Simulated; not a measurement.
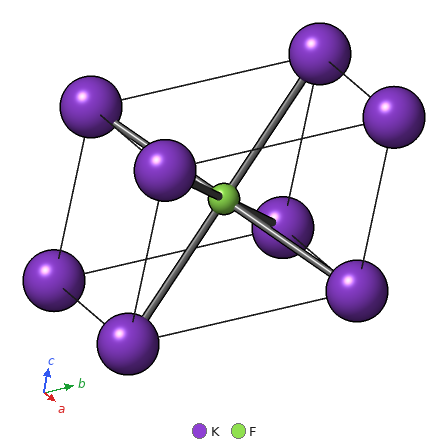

System: KF, space group Fm-3m (No. 225). The picture shows the cell.

Starting cell:
```yaml
crystal:
  lattice:
    - [0.00000, 2.67350, 2.67350]
    - [2.67350, 0.00000, 2.67350]
    - [2.67350, 2.67350, 0.00000]
  atoms:
    - { symbol: K, position: [0.00000, 0.00000, 0.00000] }
    - { symbol: F, position: [0.50000, 0.50000, 0.50000] }
```

Method: all atoms of one element of a crystal moved along a line, all else fixed, by plane-wave density functional theory with PAW datasets, free energies less that of the undisturbed cell; scalar-relativistic. Level: r2SCAN, no spin polarisation.

- wave cutoff: 500 eV
- k mesh: 8×8×8
- occupations: Gaussian
- smearing width: 0.05 eV
- k shift: (0, 0, 0) (mesh steps)
- start: as given
- moved element: F
- direction: (1, 0, 0) (Cartesian unit vector)

The points at displacement −0.375, −0.125, 0.25 and 0.5 follow from computed ones by symmetry.

Predict the energy change and force along the direction (sum over moved atoms) against displacement. The displacement takes the values −0.5000, −0.3750, −0.2500, −0.1250, 0.0000, 0.0625, 0.1250, 0.1875, 0.2500, 0.3125, 0.3750, 0.4375, 0.5000 Å.

The energy rises on both sides of the starting structure, which is therefore the lowest of these points. The energy change is 0.3362 eV/cell at displacement −0.5000 Å and 0.3362 eV/cell at 0.5000 Å; the lowest computed point is at displacement 0.0000 Å (0.0000 eV/cell), and no other minimum shows. The force along the direction (sum over moved atoms) falls from 1.93 eV/Å at displacement −0.5000 Å to −1.93 eV/Å at 0.5000 Å, and changes sign near 0.00 Å. The harmonic force constant k (E = k x²/2 near the start) is 1.62 eV/Å².

| displacement (Å) | energy change (eV/cell) | force along the direction (sum over moved atoms) (eV/Å) |
| --- | --- | --- |
| −0.5000 | 0.3362 | 1.93 |
| −0.3750 | 0.1545 | 1.05 |
| −0.2500 | 0.0585 | 0.53 |
| −0.1250 | 0.0132 | 0.22 |
| 0.0000 | 0.0000 | 0.00 |
| 0.0625 | 0.0032 | −0.10 |
| 0.1250 | 0.0132 | −0.22 |
| 0.1875 | 0.0309 | −0.36 |
| 0.2500 | 0.0585 | −0.53 |
| 0.3125 | 0.0984 | −0.76 |
| 0.3750 | 0.1545 | −1.05 |
| 0.4375 | 0.2317 | −1.43 |
| 0.5000 | 0.3362 | −1.93 |

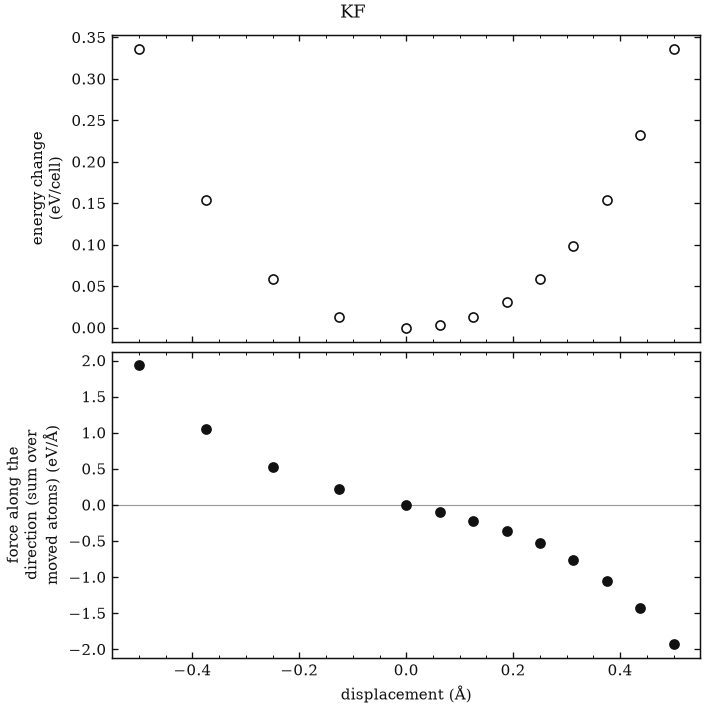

Note: reference crystal is not relaxed.

Time and hardware: 9 of the runs behind this (r2SCAN single point; inputs of 2 atoms) took 2.5 to 6.2 s of wall time each (median 4.8 s), on one thread of Arm Neoverse V1 or Arm Neoverse V2. Launch command: `dft run input.yaml --threads 1 --pin off --max-ram 2560MiB --backend cpu --events-out ev --progress --plain --runs-dir out`. The hosts were shared, and the program was a development build.
